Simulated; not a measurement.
**Ca2SnO4: elastic constants**

This session takes Ca2SnO4 and sets out to find the equilibrium cell, tighten the relaxation for response calculations and compute the elastic constants.

Program: an electronic-structure code. Level of theory: DFT PBEsol, scalar-relativistic, plane waves, PAW. These are calculated values, not measurements.

2 further runs of the same task are left out: 2 that didn't finish.

**The experiment to reproduce.**

“High-Pressure Behavior of Ca2SnO4, Sr2SnO4, and Zn2SnO4”, 2024, pmc:10823467 reports, for a powder of Ca2SnO4 at 300 K: bulk modulus 125 ± 5 GPa.

The runs below are set against these values where they give the same quantity.

### 1 The system as given

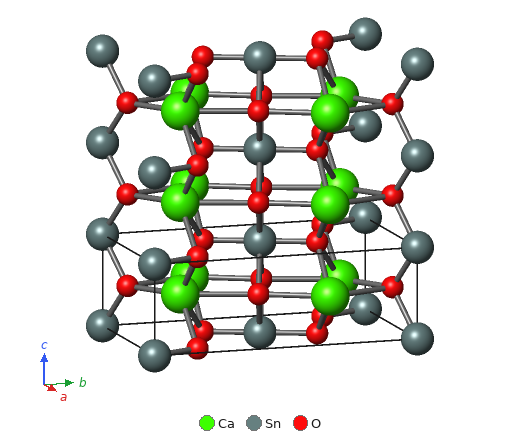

The starting structure, seen slightly off an axis (calcium green, tin teal, oxygen red). 1×1×3 cells are drawn. Atoms on the faces are drawn again on the opposite ones.

As a file:

```cif
data_structure
_symmetry_space_group_name_H-M 'Pbam'
_symmetry_Int_Tables_number 55
_cell_length_a 5.7538
_cell_length_b 9.7016
_cell_length_c 3.2664
_cell_angle_alpha 90.000
_cell_angle_beta 90.000
_cell_angle_gamma 90.000
_cell_volume 182.33
loop_
_atom_site_label
_atom_site_type_symbol
_atom_site_symmetry_multiplicity
_atom_site_Wyckoff_symbol
_atom_site_fract_x
_atom_site_fract_y
_atom_site_fract_z
_atom_site_occupancy
Ca1 Ca 4 h 0.07180 0.31768 0.50000 1
Sn1 Sn 2 a 0.00000 0.00000 0.00000 1
O1 O 4 g 0.36310 0.30970 0.00000 1
O2 O 4 h 0.22570 0.05020 0.50000 1
```

Source of the structure: the Crystallography Open Database.

### 2 A first look at the start

input.yaml reads:

```yaml
crystal:
  lattice:
    - [5.75379, 0.0, 0.0]
    - [0.0, 9.7016, 0.0]
    - [0.0, 0.0, 3.26641]
  atoms:
    - { symbol: Ca, position: [0.0718, 0.31768, 0.5] }
    - { symbol: Ca, position: [0.9282, 0.68232, 0.5] }
    - { symbol: Ca, position: [0.5718, 0.18232, 0.5] }
    - { symbol: Ca, position: [0.4282, 0.81768, 0.5] }
    - { symbol: Sn, position: [0.0, 0.0, 0.0] }
    - { symbol: Sn, position: [0.5, 0.5, 0.0] }
    - { symbol: O, position: [0.3631, 0.3097, 0.0] }
    - { symbol: O, position: [0.6369, 0.6903, 0.0] }
    - { symbol: O, position: [0.8631, 0.1903, 0.0] }
    - { symbol: O, position: [0.1369, 0.8097, 0.0] }
    - { symbol: O, position: [0.2257, 0.0502, 0.5] }
    - { symbol: O, position: [0.7743, 0.9498, 0.5] }
    - { symbol: O, position: [0.7257, 0.4498, 0.5] }
    - { symbol: O, position: [0.2743, 0.5502, 0.5] }
basis:
  ecutwfc: 420
kpoints:
  mp_grid: { grid: [4, 2, 6] }
hamiltonian:
  xc: pbesol
scf:
  occupations: { method: gaussian, width: 0.1 }
output:
  forces: true
  stress: true
  eigenvalues: true
```

Started as:

```
dft run input.yaml --threads 4 --pin off --max-ram 12288MiB --backend cpu --events-out ev --progress --plain --runs-dir out
```

What it wrote, shortened:

```text
Warning: RAYON_NUM_THREADS=4 ignored (pool sized by the plan → 4); use --threads N
[...]
Pseudopotentials: kind: paw
Pseudopotential: Ca, paw, valence charge 10, recommended cutoff 420 eV (normal), Ca.paw
Pseudopotential: Sn, paw, valence charge 14, recommended cutoff 420 eV (normal), Sn.paw
Pseudopotential: O, paw, valence charge 6, recommended cutoff 420 eV (normal), O.paw
Functional definition: PBEsol
[...]
Crystal: 14 atoms, lattice volume = 182.334 Å³
Basis set: ecut = 420 eV, 3569 PW (Γ), exchange–correlation on 80×144×48 points (8 copies of the dense FFT grid, shifted against one another)
Bands: 72, of which v1, the nominal top of the filled ones, is band 58 counted from 1 (57 counted from 0)
[...]
E sigma→0 (E₀):  -23576.773517 eV
Fermi energy:    9.510992 eV
[...]
--- Forces (eV/Å), atoms counted from 1 ---
  atom   1  Ca    -0.07403966    -0.00304175     0.00000000
  atom   2  Ca     0.07403966     0.00304175     0.00000000
  atom   3  Ca    -0.07403966     0.00304175     0.00000000
  atom   4  Ca     0.07403966    -0.00304175     0.00000000
  atom   5  Sn     0.00000000    -0.00000000     0.00000000
  atom   6  Sn     0.00000000     0.00000000     0.00000000
  atom   7  O     -0.15295084    -0.55124196     0.00000000
  atom   8  O      0.15295084     0.55124196     0.00000000
[...]
--- Stress (GPa, compression-positive) ---
       -0.801204       0.000000       0.000000
        0.000000       0.965229      -0.000000
        0.000000      -0.000000      -0.074622
  P = ⅓ Tr σ = 0.0298 GPa (0.298 kbar)
--- Band table (eV; the first three rows and the last of 24) ---
[...]
```

Wall time 6.2 s (4 threads of Intel Xeon Platinum 8375C at 2.90GHz (Ice Lake), shared host); peak memory 0.78 GiB.

From the probe: pressure 0.0 GPa, largest force 0.57 eV/Å, gap on this mesh 2.94 eV. By this gap the next run takes a mesh of 4×4×8 and a smearing of 0.02 eV.

[end of part 1 of 4]
